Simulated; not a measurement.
**Geometry relaxation of Al$_{16}$As$_{15}$ (charge +1) (part 1 of 2)**

System: Al$_{16}$As$_{15}$ (defect cell, 31 atoms in the cell, total charge +1).
Method: DFT PBE, scalar-relativistic, plane waves, PAW, no spin polarisation.

The structure derives from a Materials Project entry. It belongs to a series of runs on one base structure; here: As vacancy (site c), charge +1, atoms relaxed at the host's cell.

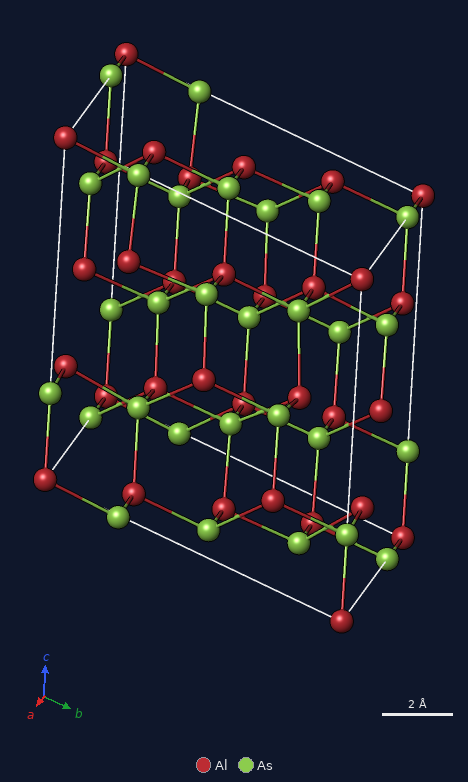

Figure 1. The structure as given in the input (ball-and-stick view of the cell of the calculation, seen slightly off an axis). Near neighbours in the crystal (not all of them lie inside the picture): Al has 3 As at 2.51 Å; Al has 4 As at 2.48 to 2.51 Å; As has 4 Al at 2.48 to 2.51 Å.

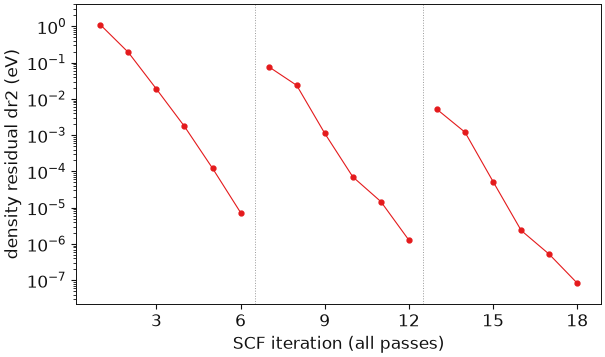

Figure 2. Convergence of the self-consistent field: density residual dr2 against the SCF iteration. The dotted lines part the SCF passes of the relaxation: geometry steps, rejected trials and re-solves on a re-selected basis. The passes take 6, 6 and 6 iterations.

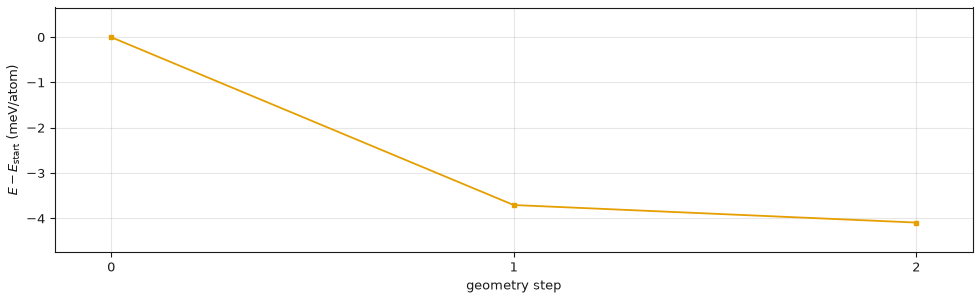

Figure 3. Progress of the relaxation, step by step (the first geometry is step 0 here and step 1 in the log).

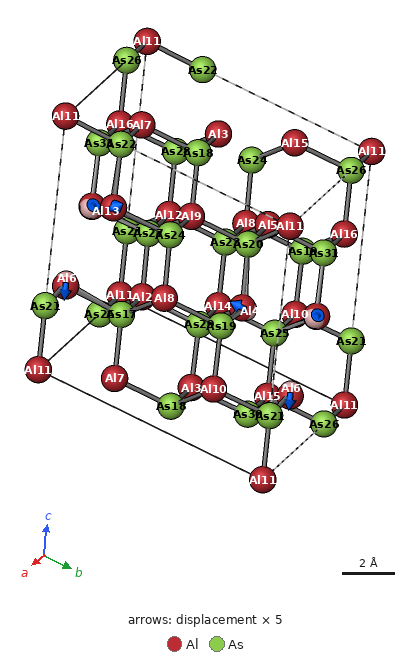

Figure 4. Start (faint) and end (solid) with the displacements as blue arrows, magnified 5 times (ball-and-stick view of the cell of the calculation, seen slightly off an axis). The energy falls by 4.1 meV per atom in 2 geometry steps. Largest force component: 0.26 eV/Å at the start, 0.015 eV/Å at the end. The largest moves, 0.15 Å, are those of Al1, Al4, Al6 and Al13. By element the largest moves are Al 0.15 Å, As 0.03 Å. The lattice vectors keep their values. Distances before and after: Al13–As22 2.514 → 2.485 Å, Al10–As18 2.503 → 2.491 Å, Al10–As19 2.479 → 2.473 Å. Among the angles that change: Al1–As27–Al12 113.9° → 110.4°, As17–Al6–As21 105.1° → 108.6°. (Atoms are counted from 1 in the order of the input.)

The input that produced these results follows, with the program's output.

**The input**
```yaml
crystal:
  lattice:
    - [-5.7279123634, 5.7279123634, 5.7279123634]
    - [5.7279123634, -5.7279123634, 5.7279123634]
    - [5.7279123634, 5.7279123634, -5.7279123634]
  atoms:
    - { symbol: Al, position: [0.5223339312, 0.0, 0.5] }
    - { symbol: Al, position: [0.502012877, 0.2529320459, 0.252012877] }
    - { symbol: Al, position: [0.4970679541, 0.4990808311, -0.0009191689] }
    - { symbol: Al, position: [0.75, 0.7723339312, 0.5] }
    - { symbol: Al, position: [0.502012877, 0.752012877, 0.7529320459] }
    - { symbol: Al, position: [0.75, 0.0, 0.2723339312] }
    - { symbol: Al, position: [0.75, 0.247987123, 0.0009191689] }
    - { symbol: Al, position: [-0.002012877, 0.5009191689, 0.5] }
    - { symbol: Al, position: [0.75, 0.5009191689, 0.747987123] }
    - { symbol: Al, position: [0.0029320459, 0.752012877, 0.252012877] }
    - { symbol: Al, position: [-0.002012877, 0.0, 0.0009191689] }
    - { symbol: Al, position: [0.2509191689, 0.247987123, 0.5] }
    - { symbol: Al, position: [-0.0223339312, 0.2276660688, 0.7276660688] }
    - { symbol: Al, position: [0.2490808311, 0.4990808311, 0.2470679541] }
    - { symbol: Al, position: [0.2490808311, 0.7470679541, -0.0009191689] }
    - { symbol: Al, position: [0.2509191689, 0.0, 0.747987123] }
    - { symbol: As, position: [0.75, 0.2463206477, 0.2530994403] }
    - { symbol: As, position: [0.75, 0.5, 0.0] }
    - { symbol: As, position: [-0.0036793523, 0.7530994403, 0.5] }
    - { symbol: As, position: [0.75, 0.7530994403, 0.7463206477] }
    - { symbol: As, position: [-0.0036793523, 0.0, 0.2530994403] }
    - { symbol: As, position: [-0.0030994403, 0.2469005597, -0.0067787927] }
    - { symbol: As, position: [0.25, 0.5, 0.5] }
    - { symbol: As, position: [-0.0030994403, 0.4932212073, 0.7469005597] }
    - { symbol: As, position: [0.2567787927, 0.7536793523, 0.2536793523] }
    - { symbol: As, position: [0.25, 0.0, 0.0] }
    - { symbol: As, position: [0.5030994403, 0.2463206477, 0.5] }
    - { symbol: As, position: [0.2432212073, 0.2469005597, 0.7469005597] }
    - { symbol: As, position: [0.5036793523, 0.5067787927, 0.2536793523] }
    - { symbol: As, position: [0.5036793523, 0.7536793523, 0.0067787927] }
    - { symbol: As, position: [0.5030994403, 0.0, 0.7463206477] }
  host:
    lattice:
      - [0.0, 2.8639561817, 2.8639561817]
      - [2.8639561817, 0.0, 2.8639561817]
      - [2.8639561817, 2.8639561817, 0.0]
    atoms:
      - { symbol: Al, position: [0.0, 0.0, 0.0] }
      - { symbol: As, position: [0.75, 0.75, 0.75] }
total_charge: 1
basis:
  ecutwfc: 420
  xc_grid: 2
kpoints:
  mp_grid: { grid: [2, 2, 2], shift: [0.5, 0.5, 0.5] }
hamiltonian:
  xc: pbe
scf:
  occupations: { method: gaussian, width: 0.01 }
output:
  forces: true
  stress: false
  eigenvalues: true
  charged_corrections:
    defect_position: [0.75, 0.0, 0.5]
    epsilon: [[11.5641, 0.0, 0.0], [0.0, 11.5641, 0.0], [0.0, 0.0, 11.5641]]
relax:
  adjacent_minimum: "off"
  f_tol: 0.025
  max_steps: 45
```

Run as:
```bash
dft run input.yaml --threads 4 --pin off --max-ram 6144MiB --backend cpu --events-out ev --progress --plain --runs-dir out
```

**The program's output**
```
Engine: dft, aarch64-unknown-linux-gnu
Pseudopotentials: kind: paw
Pseudopotential: Al, paw, valence charge 3, recommended cutoff 420 eV (normal), Al.paw
Pseudopotential: As, paw, valence charge 15, recommended cutoff 420 eV (normal), As.paw
Functional definition: PBE
  parameter kappa = 0.804
  parameter beta = 0.06672455060314922
  exchange = pbe_x(kappa = kappa, mu = beta*pi^2/3)
  correlation = pbe_c(beta = beta)
Crystal: 31 atoms, lattice volume = 751.708 Å³
Basis set: ecut = 420 eV, 14771 PW (Γ), exchange–correlation on 144×144×144 points (8 copies of the dense FFT grid, shifted against one another)
Bands: 167, of which v1, the nominal top of the filled ones, is band 136 counted from 1 (135 counted from 0)
Symmetry: 24 space group operations
Space group: I-43m (ITA 217), of the structure as read, at distance tolerance 9.1e-5 Å
k-points: 2 of 8 (time reversal used)
Non-local potential: Al, projectors of the file, l = 0: 2, l = 1: 2, l = 2: 1
Non-local potential: As, projectors of the file, l = 0: 2, l = 1: 2, l = 2: 3, l = 3: 1
PAW form: soft (Blöchl's): semilocal exchange-correlation on the pseudo side does not see the compensation charge
PAW one-centre angular grid: Al, 110 points (default); XC on 64 Gauss nodes
PAW one-centre angular grid: As, 590 points (default); XC on 64 Gauss nodes
Initial density: superposition of atomic densities (neutral atoms scaled as one to the charged cell's electrons: chi_scale 0, normalization atom), corrected by the library's trained network
Initial wavefunctions: pseudopotential atomic-orbital guess
Functional: x = pbe(κ = 0.804, μ = 0.2195149727645171), c = pbe(β = 0.06672455060314922)
SCF iter   1: F=—  HF=-81460.537461 eV  |F-HF|=—  |Δ(HF+E_count)|=         —  Δρ=7.74e-3  dr2=1.11e0  ethr=1.77e-3  ⟨swp⟩=6.5  Hψ=1327  notcnv=0  defer=13
preconditioner: auto → Resta (q_TF=auto, 2.303 Å⁻¹)  ε∞=4.5  [insulator: Δε(μ)=1.521 eV  Ē_g=8.045 eV  σ=0.010 eV  W_gap=1.00  n_scr=140 (ndim 8)  ℏωp=15.0 eV  f_vac=0.004  D(μ)=0.00/eV (n_scr^D=0)  ε∞_Penn≈4.5]
SCF iter   2: F=—  HF=-81460.241217 eV  |F-HF|=—  |Δ(HF+E_count)|=   2.96e-1  Δρ=3.75e-3  dr2=1.91e-1  ethr=4.08e-4  ⟨swp⟩=4.0  Hψ=683  notcnv=0  defer=49
SCF iter   3: F=—  HF=-81460.169108 eV  |F-HF|=—  |Δ(HF+E_count)|=   7.21e-2  Δρ=1.43e-3  dr2=1.87e-2  ethr=7.03e-5  ⟨swp⟩=4.5  Hψ=622  notcnv=0  defer=49
SCF iter   4: F=—  HF=-81460.162178 eV  |F-HF|=—  |Δ(HF+E_count)|=   6.93e-3  Δρ=4.02e-4  dr2=1.74e-3  ethr=6.86e-6  ⟨swp⟩=3.0  Hψ=582  notcnv=0  defer=49
SCF iter   5: F=—  HF=-81460.161970 eV  |F-HF|=—  |Δ(HF+E_count)|=   2.08e-4  Δρ=1.07e-4  dr2=1.22e-4  ethr=6.39e-7  ⟨swp⟩=2.0  Hψ=443  notcnv=0  defer=49
SCF iter   6: F=-81460.162029 eV  HF=-81460.162022 eV  |F-HF|=6.24e-6  |Δ(HF+E_count)|=   5.24e-5  Δρ=2.74e-5  dr2=7.32e-6  ethr=5.74e-9  ⟨swp⟩=11.0  Hψ=1667  notcnv=0
SCF 1 converged in 6 iterations: F = -81460.162029 eV  dr2 = 7.32e-6
  greatest PAW one-centre occupation: 0.999 electrons in one spin orbital (limit 2), on the As atom at site 27 (counted from 0), in its partial waves of l = 2
relax step   1: F+E_penalty+E_count = -81460.16202874 eV  Δ(F+E_penalty+E_count) = +0.000e0 eV  max|allowed force component| = 2.591e-1 eV/Å  Δτ_max = 0.0000 Å  (6 SCF iters, dr2 threshold 1.56e-5 eV, accepted)
Initial density: handed on by an earlier stage of this run
Initial wavefunctions: those handed on with the density
iter 1 solved again at ethr=2.87e-5 eV; its pass at ethr=3.10e-3 eV (dr2=7.79e-2 eV) is discarded
SCF iter   1: F=—  HF=-81460.282773 eV  |F-HF|=—  |Δ(HF+E_count)|=         —  Δρ=3.19e-3  dr2=7.73e-2  ethr=2.87e-5  ⟨swp⟩=2.0  Hψ=1043  notcnv=0  defer=51
preconditioner: auto → Resta (q_TF=auto, 2.303 Å⁻¹)  ε∞=4.5  [insulator: Δε(μ)=1.342 eV  Ē_g=8.045 eV  σ=0.010 eV  W_gap=1.00  n_scr=140 (ndim 8)  ℏωp=15.0 eV  f_vac=0.003  D(μ)=0.00/eV (n_scr^D=0)  ε∞_Penn≈4.5]
SCF iter   2: F=—  HF=-81460.277572 eV  |F-HF|=—  |Δ(HF+E_count)|=   5.20e-3  Δρ=1.79e-3  dr2=2.36e-2  ethr=2.84e-5  ⟨swp⟩=3.0  Hψ=349  notcnv=0  defer=51
SCF iter   3: F=—  HF=-81460.276944 eV  |F-HF|=—  |Δ(HF+E_count)|=   6.28e-4  Δρ=3.02e-4  dr2=1.12e-3  ethr=8.67e-6  ⟨swp⟩=2.0  Hψ=386  notcnv=0  defer=51
SCF iter   4: F=—  HF=-81460.276832 eV  |F-HF|=—  |Δ(HF+E_count)|=   1.12e-4  Δρ=8.35e-5  dr2=7.07e-5  ethr=4.11e-7  ⟨swp⟩=2.0  Hψ=579  notcnv=0  defer=51
SCF iter   5: F=—  HF=-81460.276813 eV  |F-HF|=—  |Δ(HF+E_count)|=   1.89e-5  Δρ=4.38e-5  dr2=1.47e-5  ethr=2.60e-8  ⟨swp⟩=2.0  Hψ=555  notcnv=0  defer=51
SCF iter   6: F=-81460.276829 eV  HF=-81460.276827 eV  |F-HF|=1.66e-6  |Δ(HF+E_count)|=   1.45e-5  Δρ=1.11e-5  dr2=1.27e-6  ethr=1.54e-9  ⟨swp⟩=12.0  Hψ=1469  notcnv=0
SCF 2 converged in 6 iterations: F = -81460.276829 eV  dr2 = 1.27e-6
  greatest PAW one-centre occupation: 0.999 electrons in one spin orbital (limit 2), on the As atom at site 23 (counted from 0), in its partial waves of l = 2
relax step   2: F+E_penalty+E_count = -81460.27682901 eV  Δ(F+E_penalty+E_count) = -1.148e-1 eV  max|allowed force component| = 9.593e-2 eV/Å  Δτ_max = 0.1643 Å  (6 SCF iters, dr2 threshold 4.20e-6 eV, accepted)
SCF iter   1: F=—  HF=-81460.289827 eV  |F-HF|=—  |Δ(HF+E_count)|=         —  Δρ=7.57e-4  dr2=5.14e-3  ethr=7.23e-6  ⟨swp⟩=3.5  Hψ=550  notcnv=0  defer=51
preconditioner: auto → Resta (q_TF=auto, 2.303 Å⁻¹)  ε∞=4.5  [insulator: Δε(μ)=1.343 eV  Ē_g=8.037 eV  σ=0.010 eV  W_gap=1.00  n_scr=140 (ndim 8)  ℏωp=15.0 eV  f_vac=0.003  D(μ)=0.00/eV (n_scr^D=0)  ε∞_Penn≈4.5]
SCF iter   2: F=—  HF=-81460.289112 eV  |F-HF|=—  |Δ(HF+E_count)|=   7.14e-4  Δρ=3.95e-4  dr2=1.20e-3  ethr=1.89e-6  ⟨swp⟩=1.0  Hψ=386  notcnv=0  defer=51
SCF iter   3: F=—  HF=-81460.288989 eV  |F-HF|=—  |Δ(HF+E_count)|=   1.24e-4  Δρ=6.97e-5  dr2=5.22e-5  ethr=4.40e-7  ⟨swp⟩=2.0  Hψ=375  notcnv=0  defer=51
SCF iter   4: F=—  HF=-81460.288829 eV  |F-HF|=—  |Δ(HF+E_count)|=   1.59e-4  Δρ=1.33e-5  dr2=2.36e-6  ethr=1.92e-8  ⟨swp⟩=2.0  Hψ=405  notcnv=0  defer=51
SCF iter   5: F=—  HF=-81460.288830 eV  |F-HF|=—  |Δ(HF+E_count)|=   9.24e-7  Δρ=6.60e-6  dr2=5.20e-7  ethr=8.66e-10  ⟨swp⟩=2.0  Hψ=555  notcnv=0  defer=51
SCF iter   6: F=-81460.288830 eV  HF=-81460.288830 eV  |F-HF|=8.21e-8  |Δ(HF+E_count)|=   8.54e-8  Δρ=2.77e-6  dr2=8.27e-8  ethr=3.68e-11  ⟨swp⟩=9.0  Hψ=1585  notcnv=0
SCF 3 converged in 6 iterations: F = -81460.288830 eV  dr2 = 8.27e-8
relax step   3: F+E_penalty+E_count = -81460.28883011 eV  Δ(F+E_penalty+E_count) = -1.200e-2 eV  max|allowed force component| = 1.477e-2 eV/Å  Δτ_max = 0.0155 Å  (6 SCF iters, accepted)
SCF converged after 6 iterations
Free energy (F): -81460.288830 eV
Harris-Foulkes:  -81460.288830 eV  (|F-HF|=8.21e-8)
Internal energy: -81460.288830 eV  (E = F + TS)
E sigma→0 (E₀):  -81460.288830 eV
Fermi energy:    6.150348 eV
--- Per-component energies (eV) ---
  E_band       = -4187.770863
  E_kinetic    = 1886.853824
  E_local      = -33446.701282  (includes V_loc(G=0)·N_el)
  E_nonlocal   = -9891.612513
  E_hartree    = 17740.279697
  E_xc         = -1803.897162
  E_vxc        = -1626.282242  (∫ρ·V_xc dr)
  E_paw        = -35012.244614  (= ΣΔE_a)
  E_vpaw       = 3409.414613  (= ΣTr[D̂ρ^β])
  E_aug_tail   = 0.000097  (compensation charges beyond the density's cutoff)
  E_ewald      = -20932.966877
  E_smearing   = -0.000000  (= −TS)
  E_closure    = 0.000000  (closes the sum)
  E_deformation_potential = 12.041171  (in the stress; not in F)
  Σ components = -81460.288830   (vs F -81460.288830, Δ=0.00e0)
--- Forces (eV/Å), atoms counted from 1 ---
  atom   1  Al     0.00537563    -0.00537563    -0.00537563
  atom   2  Al     0.00294399    -0.00547145     0.00294399
  atom   3  Al    -0.00547145    -0.00294399    -0.00294399
  atom   4  Al    -0.00537563     0.00537563    -0.00537563
  atom   5  Al     0.00294399     0.00294399    -0.00547145
  atom   6  Al    -0.00537563    -0.00537563     0.00537563
  atom   7  Al     0.00547145     0.00294399    -0.00294399
  atom   8  Al     0.00294399    -0.00294399     0.00547145
  atom   9  Al     0.00547145    -0.00294399     0.00294399
  atom  10  Al    -0.00547145     0.00294399     0.00294399
  atom  11  Al     0.00294399     0.00547145    -0.00294399
  atom  12  Al    -0.00294399     0.00294399     0.00547145
  atom  13  Al     0.00537563     0.00537563     0.00537563
  atom  14  Al    -0.00294399    -0.00294399    -0.00547145
  atom  15  Al    -0.00294399    -0.00547145    -0.00294399
  atom  16  Al    -0.00294399     0.00547145     0.00294399
  atom  17  As    -0.01476952     0.00885061    -0.00885061
  atom  18  As    -0.00000000    -0.00000000    -0.00000000
  atom  19  As     0.00885061    -0.00885061    -0.01476952
  atom  20  As    -0.01476952    -0.00885061     0.00885061
  atom  21  As     0.00885061    -0.01476952    -0.00885061
  atom  22  As    -0.00885061    -0.00885061     0.01476952
  atom  23  As    -0.00000000    -0.00000000    -0.00000000
  atom  24  As    -0.00885061     0.01476952    -0.00885061
  atom  25  As     0.01476952     0.00885061     0.00885061
  atom  26  As     0.00000000    -0.00000000     0.00000000
  atom  27  As    -0.00885061     0.00885061    -0.01476952
  atom  28  As     0.01476952    -0.00885061    -0.00885061
  atom  29  As     0.00885061     0.01476952     0.00885061
  atom  30  As     0.00885061     0.00885061     0.01476952
  atom  31  As    -0.00885061    -0.01476952     0.00885061
  max |Σ_I F_I| component: 1.91e-17 eV/Å
--- Charged-cell corrections in eV (Makov–Payne, q = +1.000 e, ε = 11.564) ---
  F (periodic)     = -81460.288830  (uncorrected; the corrections below are reported, never added to it)
  E_corr1          = +0.197785  (monopole, q²α_M/2εL)
  F Makov-Payne    = -81460.091045  (F + E_corr1; no measured alignment; for a localised charge, not one spread in a band: unchecked)
  no potential alignment in this run, which stands beside a crystal: run the host's input off dft write-host-input, and read the two finished runs by dft place-levels (neither reads a slab, a wire or a sheet, whose cell leaves a vacuum)
--- Band table (eV) ---
```

Time and hardware: the PBE relaxation behind this (31 atoms in its input) needed 47 s of wall time on 4 threads (processor not recorded). The program was a development build.
